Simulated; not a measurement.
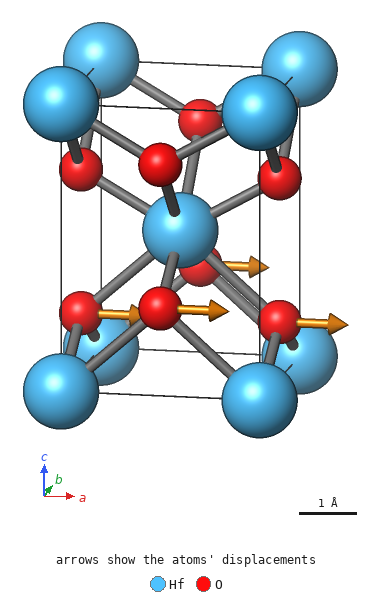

The lowest optical mode of crystalline HfO2, space group P4₂/nmc (No. 137), at the zone centre. Displacements are drawn as orange arrows; their common scale and sign are arbitrary. A ball-and-stick model of the cell of the calculation, seen slightly off an axis.

All numbers below come from an electronic-structure code, DFT r2SCAN, scalar-relativistic, plane waves, PAW.

Input
```yaml
crystal:
  lattice:
    - [3.5768243321, 0.0, 0.0]
    - [0.0, 3.5768243321, 0.0]
    - [0.0, 0.0, 5.2026739521]
  atoms:
    - { symbol: Hf, position: [0.5, 0.5, 0.5] }
    - { symbol: Hf, position: [0.0, 0.0, 0.0] }
    - { symbol: O, position: [0.0, 0.5, 0.6961635346] }
    - { symbol: O, position: [0.5, 0.0, 0.8038364654] }
    - { symbol: O, position: [0.5, 0.0, 0.3038364654] }
    - { symbol: O, position: [0.0, 0.5, 0.1961635346] }
basis:
  ecutwfc: 500
kpoints:
  mp_grid: { grid: [6, 6, 6] }
hamiltonian:
  xc: r2scan
scf:
  occupations: { method: gaussian, width: 0.05 }
output:
  eigenvalues: true
phonons:
  method: fd
  supercell: [1, 1, 1]
  amplitude: 0.02
  eigenvectors: true
  dielectric: false
```

Launched with:
```bash
dft run input.yaml --threads 2 --pin off --max-ram 5120MiB --backend cpu --events-out ev --progress --plain --runs-dir out
```

Frequencies are those without the non-analytic (LO–TO) term.

Question: Is this crystal at a minimum with respect to the drawn distortion?

Answer: Yes: this softest mode has a real frequency, and so have all others here. That speaks for this wave vector alone: the rest of the zone isn't judged here. This is the E_u mode (doubly degenerate; one member of the set is drawn) at 60 cm⁻¹, the lowest optical level, infrared-active by symmetry. All motion is along a; the kinetic energy is shared as O 92 %, Hf 8 %.

Cost: a run of the r2SCAN phonon calculation behind this took 2.8 min on 2 threads of Intel Xeon Platinum 8259CL (Skylake/Cascade Lake), with a peak memory of 1 GiB. The host was shared with other jobs. The program was a development build.
